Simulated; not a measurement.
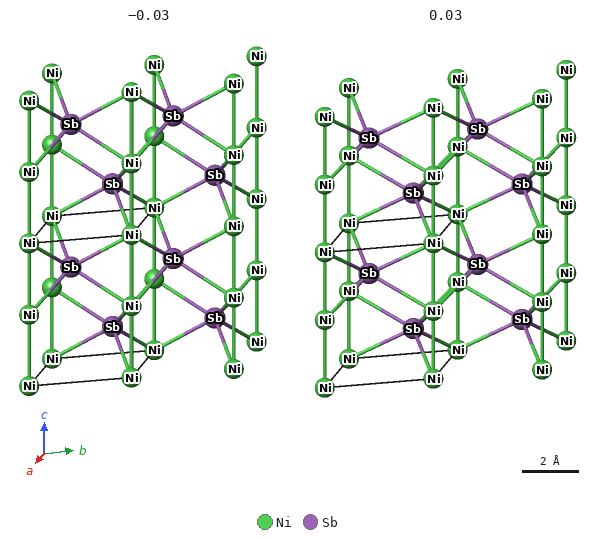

Crystalline NiSb (set up in P6_3/mmc), under biaxial strain in the a–b plane (c relaxed, atoms fixed by symmetry), with energies (extrapolated to zero smearing) counted from the relaxed crystal, which is the row at zero. The picture shows the first and the last member. A ball-and-stick model of the cell of the calculation, repeated 1 × 2 × 2 with one cell outlined, seen slightly off an axis.

Computed with an electronic-structure code: DFT PBE, scalar-relativistic, plane waves, PAW. Settings: plane-wave cutoff 420 eV; k-point mesh 18 × 18 × 10; occupations gaussian; smearing width 0.1 eV; no spin polarisation; force threshold 0.008 eV/Å.

```json
{"strain": "−0.03", "energy (meV/atom)": "20.52", "a (Å)": "3.857", "c (Å)": "5.303"}
{"strain": "−0.02", "energy (meV/atom)": "?", "a (Å)": "?", "c (Å)": "?"}
{"strain": "−0.01", "energy (meV/atom)": "1.92", "a (Å)": "3.936", "c (Å)": "5.203"}
{"strain": "0.0", "energy (meV/atom)": "0.00", "a (Å)": "3.976", "c (Å)": "5.157"}
{"strain": "0.01", "energy (meV/atom)": "2.38", "a (Å)": "4.016", "c (Å)": "5.114"}
{"strain": "0.02", "energy (meV/atom)": "8.59", "a (Å)": "4.055", "c (Å)": "5.072"}
{"strain": "0.03", "energy (meV/atom)": "18.39", "a (Å)": "4.095", "c (Å)": "5.034"}
```

### Fill in the missing row.

A parabola through three neighbouring rows (−0.03, −0.01, 0.0) gives, with Lagrange weights, (0.3333)(20.52) + (1.0000)(1.92) + (−0.3333)(0.00) = 8.76 meV/atom. The calculation gives 8.69 meV/atom (a = 3.896 Å, c = 5.250 Å). The estimate is 0.07 meV/atom too high. From the first member to the last: Ni–Ni 2.652 → 2.517 Å, Ni–Sb 2.592 → 2.678 Å.

The whole series:

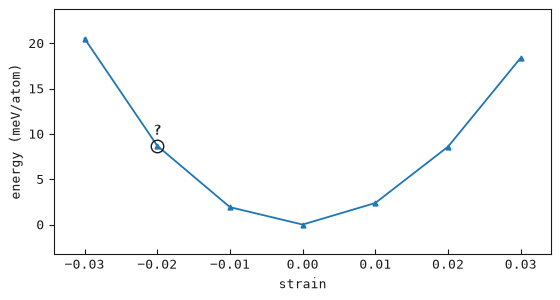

Each member starts from this one structure; whether another phase lies lower wasn't checked.

Limits of the set-up: an element that often carries a moment was run without spin polarisation.

Wall time of the runs with 4 atoms in the input, where recorded: PBE single point, 24 s; PBE cell relaxation (6 runs), 1.8 to 2.2 min each. They ran on one thread of Arm Neoverse V2. Launch command: `dft run input.yaml --threads 1 --pin off --max-ram 2560MiB --backend cpu --events-out ev --progress --plain --runs-dir out`. This isn't a like-for-like benchmark. The hosts were shared, and the program was a development build.
